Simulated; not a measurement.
# Si$_{2}$Ni: what the fields show

The calculation's input:

```
crystal:
  lattice:
    - [-0.0861321723, 2.5839449661, 2.5555398353]
    - [2.7787320976, -0.1296141844, 2.5990218474]
    - [2.8026384358, 2.6513333163, -0.1535205225]
  atoms:
    - { symbol: Si, position: [0.2527574695, 0.2505029946, 0.2500259575] }
    - { symbol: Si, position: [0.7486843823, 0.7499713683, 0.7482142218] }
    - { symbol: Ni, position: [-0.0014418518, -0.0004743628, 0.0017598207] }
basis:
  ecutwfc: 420
kpoints:
  mp_grid: { grid: [10, 10, 10] }
hamiltonian:
  xc: pbe
scf:
  occupations: { method: gaussian, width: 0.15 }
output:
  forces: true
  stress: true
  eigenvalues: true
  write_density: true
  write_potential: true
  elf: true
  volumetric_format: npy
relax:
  adjacent_minimum: "off"
  f_tol: 0.01
  max_steps: 80
  cell: { stress_tol: 0.1 }
```

Command:

```sh
dft run input.yaml --threads 1 --pin off --max-ram 2560MiB --backend cpu --events-out ev --progress --plain --runs-dir out
```

Below, planes, directions and counts refer to the conventional cell (a = 5.45 Å, b = 5.45 Å, c = 5.44 Å, α = 90.00°, β = 90.00°, γ = 90.00°).

The fields are those of the run's last geometry, not of the input's.

Space group Fm-3m; computed without spin polarisation.

Computed with DFT PBE, scalar-relativistic, plane waves, PAW.

In a PAW calculation such maps are meaningful between the atoms, not at the nuclei.

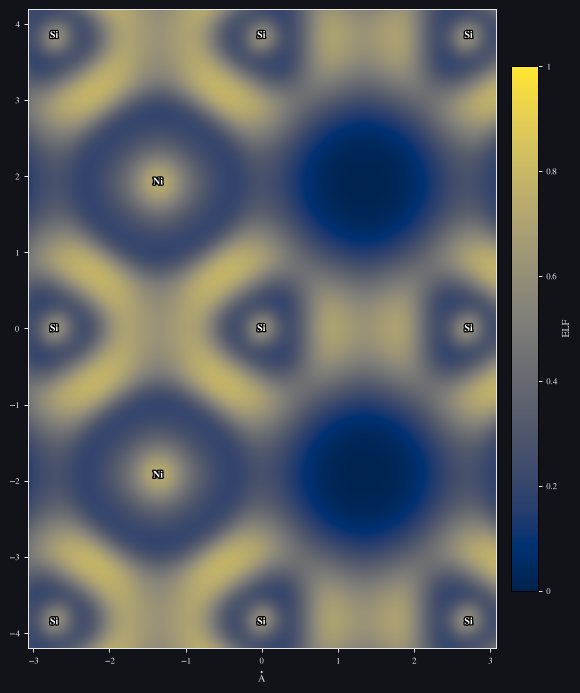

Figure 1. Electron localisation function on the (11̄0) plane of the conventional cell.

What does the map show?

Answer.
- The plane passes through Si and Ni nuclei.
- Si–Ni (2.36 Å): the ELF peaks at about 0.80 in the valence shell of Si, 0.9 Å from its nucleus, and is about 0.55 at the midpoint.
- The features right at Ni lie inside the PAW spheres, where the map follows smoothed inner orbitals and isn't to be read closely.

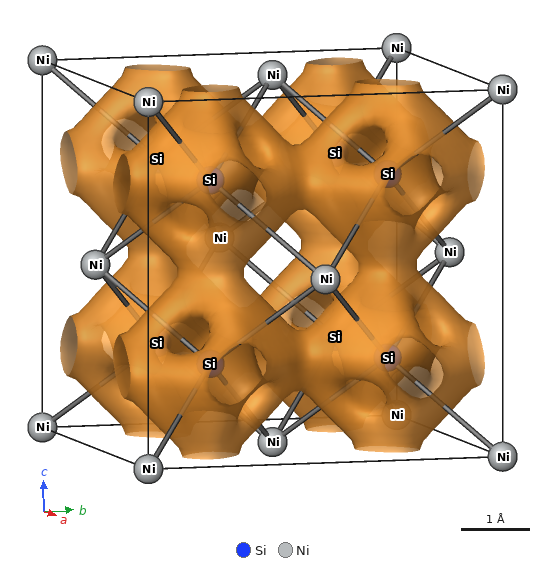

Figure 2. Isosurface of the electron localisation function at 0.55 (orange), seen slightly off an axis. Core shells and regions of very low density are left out. Sticks mark near contacts.

Describe the localisation domains.

Answer. At this value the surface marks out one network that runs through the whole crystal, counted in one cell of 12 atoms. Regions shared between cells count once.

Metal or insulator at this level of theory?

Answer. It has no gap at the Fermi level at this level of theory.

Timing: a run of the PBE cell relaxation behind this (3 atoms in its input) needed 4.4 min of wall time on one thread of Arm Neoverse V2, with a peak memory of 0.66 GiB. The host was shared with other jobs. The program was a development build.
